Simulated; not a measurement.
System: InSe, space group R3m (No. 160).

Structure:
```xyz
12
Lattice="2.0000 -3.4641 0.0000 2.0000 -1.1547 -8.3167 10.0000 3.4641 0.0000" Properties=species:S:1:pos:R:3 pbc="T T T"
In    7.5905    2.6294    0.0000
In    1.5905   -0.8347    0.0000
In    5.5905   -0.8347    0.0000
In    9.5905    1.4747   -5.5173
In    3.5905   -1.9894   -5.5173
In    7.5905   -1.9894   -5.5173
Se   11.5905    0.3200   -1.2766
Se    3.5905    0.3200   -1.2766
Se    7.5905    0.3200   -1.2766
Se    1.5905   -0.8347   -4.2415
Se    5.5905   -0.8347   -4.2415
Se    9.5905   -0.8347   -4.2415
```

How it was computed, with an electronic-structure code: rigid slide of a crystal across a plane by tilting cell vector c, one fault a cell, unrelaxed, by plane-wave density functional theory with PAW datasets, free energies less that of the undisturbed cell; scalar-relativistic. Level: PBEsol, no spin polarisation.

wave cutoff 420 eV; k mesh 9×4×4; occupations Gaussian; smearing width 0.03 eV; k shift (0, 0, 0) (mesh steps); start as given; height of the cut 0 (fraction of cell vector c); slip vector (1, 1) (multiples of cell vectors a and b).

Predict the fault energy and shear traction against slip. The slip takes the values 0.0000, 0.0833, 0.1667, 0.2500, 0.3333, 0.4167, 0.5000, 0.8333, 0.9167.

The highest fault energy among the points, a lower bound to the barrier to rigid slip along this vector, is 7480 mJ/m² at slip 0.5; a local minimum of 3870 mJ/m² at slip 0.333 lies on this line, which needn't make it a metastable fault. The shear traction goes from 0 GPa at slip 0.0000 to −10 GPa at 0.9167, not monotonically, with a low of −47 GPa at 0.2500 and a high of 134 GPa at 0.5000. The spacing at cut is 0.736 Å.

| slip (fraction of the slip vector) | fault energy (mJ/m²) | shear traction (GPa) |
| --- | --- | --- |
| 0.0000 | 0.0 | 0 |
| 0.0833 | 1361.6 | 39 |
| 0.1667 | 6372.2 | 54 |
| 0.2500 | 6244.7 | −47 |
| 0.3333 | 3874.4 | 9 |
| 0.4167 | 5491.5 | 1 |
| 0.5000 | 7476.9 | 134 |
| 0.8333 | 1833.6 | −29 |
| 0.9167 | 535.7 | −10 |

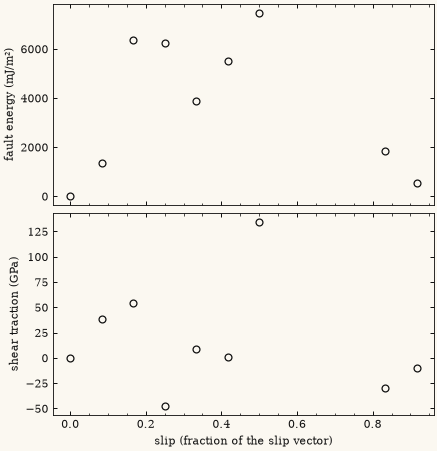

Limits of the calculation: atoms far too close at some points of the scan; narrow smearing for a metal; odd k mesh can miss points on the zone edge; reference crystal is not relaxed.

Cost: 9 of the runs behind this (PBEsol single point; inputs of 12 atoms) took 69 to 98 s of wall time each (median 79 s), on 2 threads of Intel Xeon 6975P-C (Granite Rapids). Launch command: `dft run input.yaml --threads 2 --pin off --max-ram 5120MiB --backend cpu --events-out ev --progress --plain --runs-dir out`. The hosts were shared, and the program was a development build.
